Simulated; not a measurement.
A series of calculations on NiO2

## 1. Relaxation

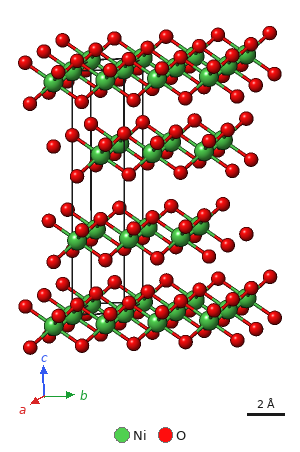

Solid NiO₂ (set up in C2/m), before the relaxation. Style: ball-and-stick. Shown: the conventional cell (3 times the calculation's cell), repeated 2 × 3 × 1 with one cell outlined, slightly off an axis. Lengths and directions refer to the drawn axes.

Case: volume × 1.03, shape and atoms relaxed.

Computed with an electronic-structure code, DFT PBE+D3(BJ), scalar-relativistic, plane waves, PAW.

Input
```yaml
crystal:
  lattice:
    - [2.4607803268, -1.4207494019, -0.0003874287]
    - [2.4607803268, 1.4207494019, -0.0003874287]
    - [-1.6232334059, 0.0, 4.5258304347]
  atoms:
    - { symbol: Ni, position: [0.0, 0.0, 0.0] }
    - { symbol: O, position: [0.7359720342, 0.7359720342, 0.2101184395] }
    - { symbol: O, position: [0.2640279658, 0.2640279658, 0.7898815605] }
basis:
  ecutwfc: 420
kpoints:
  mp_grid: { grid: [12, 12, 6] }
hamiltonian:
  xc: pbe
  dispersion: d3bj
scf:
  occupations: { method: gaussian, width: 0.02 }
output:
  forces: true
  stress: true
  eigenvalues: true
relax:
  adjacent_minimum: "off"
  f_tol: 0.01
  max_steps: 30
  cell: { stress_tol: 0.1, fix: [volume] }
```

### What does the optimiser find from here?

The largest moves relative to the cell, 0.026 Å, are those of O2 and O3. O2 goes along −c. Ni stays in place. The drawn cell changes at constant volume: a = b 2.841 → 2.818 Å (−0.8 %), c 13.577 → 13.808 Å (+1.7 %). Some distances before and after: Ni1–O2 1.896 → 1.880 Å. The space group stays C2/m (No. 12). After 4 accepted moves (6 points after the start) the energy has fallen by 4.4 meV per atom. The largest force component goes from 0.36 to 0.00045 eV/Å. The pressure goes from −5.29 to −0.86 GPa. The SCF was repeated twice at an unchanged geometry on a basis and grid sized afresh for the cell, which shifted the energy by 0.2 meV per atom at most.

The end point in the same view:

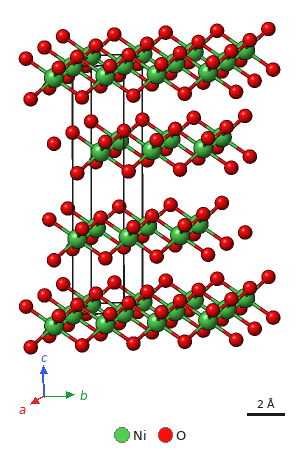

## 2. Relaxation

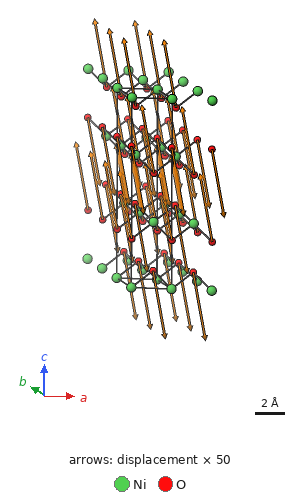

A relaxation of solid NiO₂ (set up in C2/m) (coarse preliminary run). The starting structure is drawn; orange arrows show the displacements (the part carried along by the change of the cell is left out), 50 times their true length.

Style: ball-and-stick. Shown: the conventional cell (3 times the calculation's cell), repeated 2 × 3 × 1 with one cell outlined, from a free direction. Lengths and directions refer to the drawn axes.

Computed with DFT PBE+D3(BJ), scalar-relativistic, plane waves, PAW. Settings: plane-wave cutoff 420 eV; k-point mesh 8 × 8 × 4; occupations gaussian; smearing width 0.1 eV; no spin polarisation; cell and atoms relaxed; force threshold 0.05 eV/Å; at most 80 steps.

> Atoms of which element are displaced furthest, and by how much?

Oxygen: up to 0.098 Å, against 0.000 Å for nickel.

> Describe the change and its energy.

After 3 accepted moves (4 points after the start) the energy has fallen by 0.192 eV per cell of the calculation. Largest force component: 1.7 eV/Å at the start, 0.022 eV/Å at the end. Pressure: −12.13 GPa at the start and −0.22 GPa at the end. The SCF was repeated once at an unchanged geometry on a basis and grid sized afresh for the cell, which shifted the energy by 1.2 meV per cell of the calculation at most. The largest moves relative to the cell, 0.098 Å, are those of O atoms. Ni stays in place. Cell: a = b 2.815 → 2.814 Å (0.0 %), c 13.576 → 13.484 Å (−0.7 %). Volume −0.8 %. Some distances before and after: Ni–O 1.952 → 1.879 Å, Ni–O 1.922 → 1.878 Å. Among the angles between lasting bonds that change: O–Ni–O 86.8° → 83.0°, O–Ni–O 93.2° → 97.0°, Ni–O–Ni 93.2° → 97.0°. The space group stays C2/m (No. 12).

## 3. A change

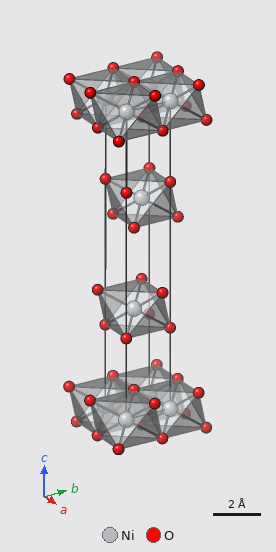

This is crystalline NiO2 (set up in C2/m). The picture is a polyhedral view of the conventional cell (3 times the calculation's cell), seen slightly off an axis. Lengths and directions refer to the drawn axes.

The calculation used DFT PBE+D3(BJ), scalar-relativistic, plane waves, PAW. (plane-wave cutoff 420 eV; k-point mesh 12 × 12 × 6; occupations gaussian; smearing width 0.02 eV; no spin polarisation)

Change: The volume is changed by +10.0 %. The cell's shape and the atoms are relaxed at that volume.

Predict the response.

Cell: a = b 2.814 → 2.821 Å (+0.3 %), c 13.444 → 14.706 Å (+9.4 %), α 90.2° → 90.0°, β 89.8° → 90.0°. Volume +10.0 %. The largest moves relative to the cell, 0.088 Å, are those of O atoms. Ni stays in place. The space group (tolerance 0.01 Å) goes from C2/m (No. 12) to R-3m (No. 166). Energy change: +6.7 meV per atom. Pressure: 0.0 GPa before, −1.6 GPa after.

Drawn alike, the variant:

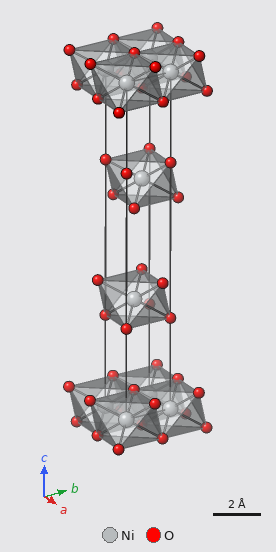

Wall time of the runs with 3 atoms in the input: PBE+D3(BJ) cell relaxation (2 runs), 13 to 27 s each on 2 threads of Intel Xeon Platinum 8259CL (Skylake/Cascade Lake); PBE+D3(BJ) fixed-volume relaxation (2 runs), 66 to 73 s each on one thread (processor not recorded). This isn't a like-for-like benchmark. Some hosts were shared, so the times are rough. The program was a development build.
